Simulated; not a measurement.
System: monoclinic ZrO₂, space group P2_1/c (No. 14), 12 atoms in the cell. The cell is scaled at fixed shape and fractional positions. At 11.73 Å³/atom, a = 5.15 Å, b = 5.20 Å, c = 5.32 Å, α = 90.00°, β = 99.16°, γ = 90.00°. Method: PBE with D3(BJ) dispersion, built-in PAW, no spin polarisation, no spin-orbit coupling, 5×5×5 k mesh, 420 eV cutoff, Fermi-Dirac smearing of 0.05 eV.

At 11.73 Å³/atom the lowest conduction level lies 4.04 eV (Γ) above the valence top at Γ.

> How does this level move from 11.03 Å³/atom to 12.43 Å³/atom?

Γ falls by 0.47 eV. A straight line against ln V has a slope of −3.9 eV at Γ.

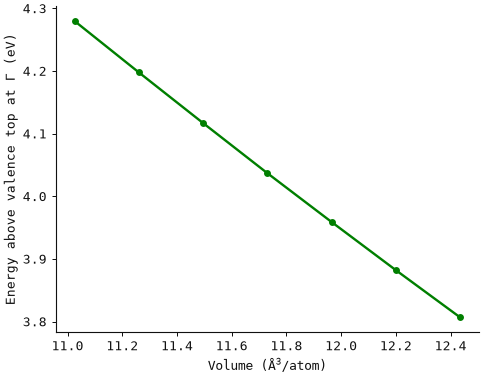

Lowest conduction level at Γ, counted from the valence-band top at Γ.

| volume | Γ (eV) |
| --- | --- |
| 11.03 Å³/atom | 4.28 |
| 11.26 Å³/atom | 4.20 |
| 11.50 Å³/atom | 4.12 |
| 11.73 Å³/atom | 4.04 |
| 11.96 Å³/atom | 3.96 |
| 12.20 Å³/atom | 3.88 |
| 12.43 Å³/atom | 3.81 |

The smallest gap over all k points computed is 3.92, 3.84, 3.77, 3.69, 3.62, 3.55 and 3.48 eV in turn; it lies up to 0.36 eV under the lowest value plotted. LDA, GGA and most meta-GGA functionals understate gaps. A mesh with an odd division misses points of the zone boundary, where a smaller gap can lie.

Cost: 7 timed runs behind this (PBE+D3(BJ) single point; inputs of 12 atoms) took 8.2 to 12 s of wall time each (median 8.5 s), on 2 threads of Arm Neoverse V2. Launch command: `dft run input.yaml --threads 2 --pin off --max-ram 5120MiB --backend cpu --events-out ev --progress --plain --runs-dir out`. The hosts were shared, and the program was a development build.
